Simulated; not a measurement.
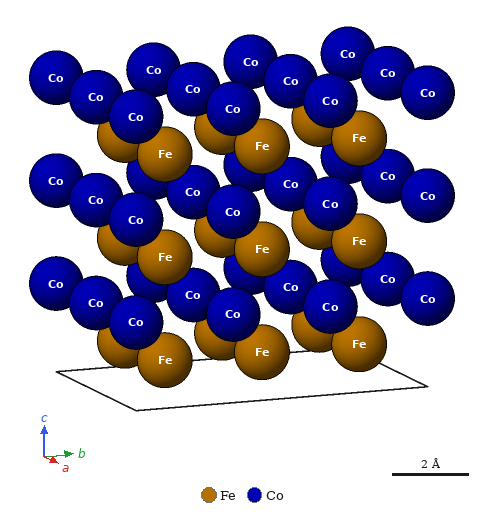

Starting structure of a slab of composition FeCo (cut from the Pm-3m phase). The picture is a spheres-only view of the 2 × 3 repeat of the cell, outlined in the plane, without the vacuum, seen slightly off an axis.

Case: clean slab, lower half held. The slab is the (1 0 0) face of FeCo. 3 atoms are held fixed.

Theory: DFT PBEsol, scalar-relativistic, plane waves, PAW.

Input file:
```yaml
crystal:
  lattice:
    - [2.800416293, 0.0, 0.0]
    - [0.0, 2.800416293, 0.0]
    - [0.0, 0.0, 24.0010407325]
  atoms:
    - { symbol: Fe, position: [0.5, 0.5, 0.3541513093], spin: 2.99 }
    - { symbol: Co, position: [0.0, 0.0, 0.4124907856], spin: 1.98 }
    - { symbol: Fe, position: [0.5, 0.5, 0.4708302619], spin: 2.99 }
    - { symbol: Co, position: [0.0, 0.0, 0.5291697381], spin: 1.98 }
    - { symbol: Fe, position: [0.5, 0.5, 0.5875092144], spin: 2.99 }
    - { symbol: Co, position: [0.0, 0.0, 0.6458486907], spin: 1.98 }
basis:
  ecutwfc: 420
kpoints:
  mp_grid: { grid: [10, 10, 1] }
hamiltonian:
  xc: pbesol
scf:
  occupations: { method: gaussian, width: 0.1 }
output:
  forces: true
  eigenvalues: true
  populations: true
  write_density: true
  write_potential: true
  elf: true
  volumetric_format: npy
magnetization:
  spin_polarized: true
relax:
  adjacent_minimum: "off"
  f_tol: 0.03
  max_steps: 70
  constraints: [{ sites: [0, 1, 2] }]
efield:
  axis: 3
  dipole_correction: true
  ramp_width: 0.04
```

Command:
```bash
dft run input.yaml --threads 2 --pin off --max-ram 5120MiB --backend cpu --events-out ev --progress --plain --runs-dir out
```

### What does the optimiser find from here?

Over 3 accepted moves (4 points after the start) the energy falls by 90.9 meV per cell of the calculation. Largest force component left free by the constraints: 1.2 eV/Å at the start, 0.0016 eV/Å at the end. 1 step only repeated the SCF at the same geometry. Co6 moves most: 0.12 Å along the normal (−c). By element the largest moves are Co 0.12 Å, Fe 0.04 Å. The cell stays as it was. Some distances before and after: Co4–Co6 2.800 → 2.705 Å, Fe5–Co6 2.425 → 2.336 Å, Co4–Fe5 2.425 → 2.464 Å, Co2–Co4 2.800 → 2.774 Å. The run took 2.6 min on 2 threads of Intel(R) Xeon(R) Platinum 8259CL CPU @ 2.50GHz (Skylake/Cascade Lake), with other jobs on the host, peak memory 0.79 GiB.

After the run, drawn alike:

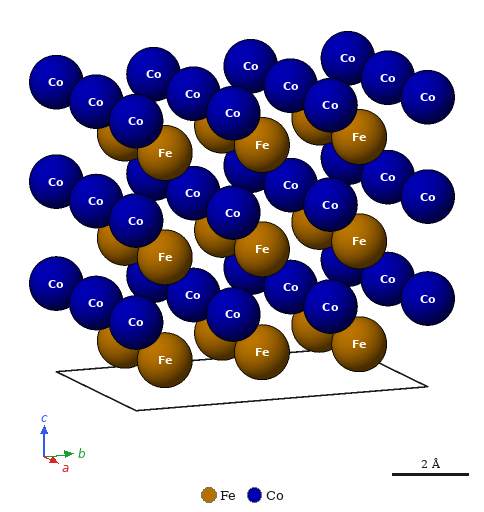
